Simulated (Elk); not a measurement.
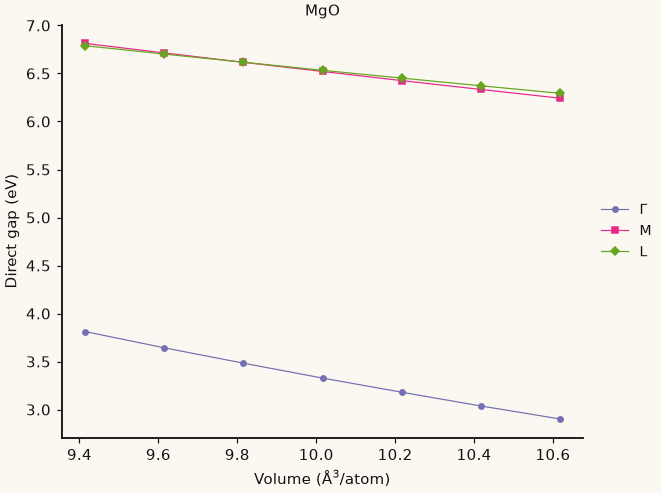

Direct gap at each named k point.

System: MgO, space group P-6m2, 2 atoms in the cell. The cell is scaled at fixed shape and fractional positions. At 10.02 Å³/atom, a = 2.938 Å, c = 2.680 Å (hexagonal axes). Method: PBEsol, all-electron APW+lo, no spin polarisation, no spin-orbit coupling, 10×10×10 k mesh, Fermi-Dirac smearing of 0.05 eV (Elk 11.2.3 (patched build)).

How does each gap move from 9.42 Å³/atom to 10.62 Å³/atom?

Γ falls by 0.91 eV, M falls by 0.57 eV and L falls by 0.50 eV.

What are the deformation potentials dE/d ln V?

Straight lines against ln V have slopes of −7.6 eV at Γ, −4.7 eV at M and −4.1 eV at L.

The values:
```csv
volume,Γ (eV),M (eV),L (eV)
9.42 Å³/atom,3.81,6.81,6.79
9.62 Å³/atom,3.64,6.71,6.70
9.82 Å³/atom,3.48,6.62,6.62
10.02 Å³/atom,3.33,6.52,6.53
10.22 Å³/atom,3.18,6.43,6.45
10.42 Å³/atom,3.04,6.33,6.37
10.62 Å³/atom,2.90,6.24,6.29
```

The smallest gap over all k points computed is 3.40, 3.24, 3.08, 2.93, 2.79, 2.65 and 2.52 eV in turn; it lies up to 0.41 eV under the lowest value plotted. LDA, GGA and most meta-GGA functionals understate gaps. The usual form of MgO is rocksalt. The mesh misses K and H, where a smaller gap can lie.

Cost: 7 timed runs behind this (PBEsol equation of state; inputs of 2 atoms) took 4.7 to 5.5 min of wall time each (median 5.2 min), on 2 threads of Arm Neoverse V2. Launch command: `OMP_NUM_THREADS=2 elk`. The hosts were shared with other jobs.
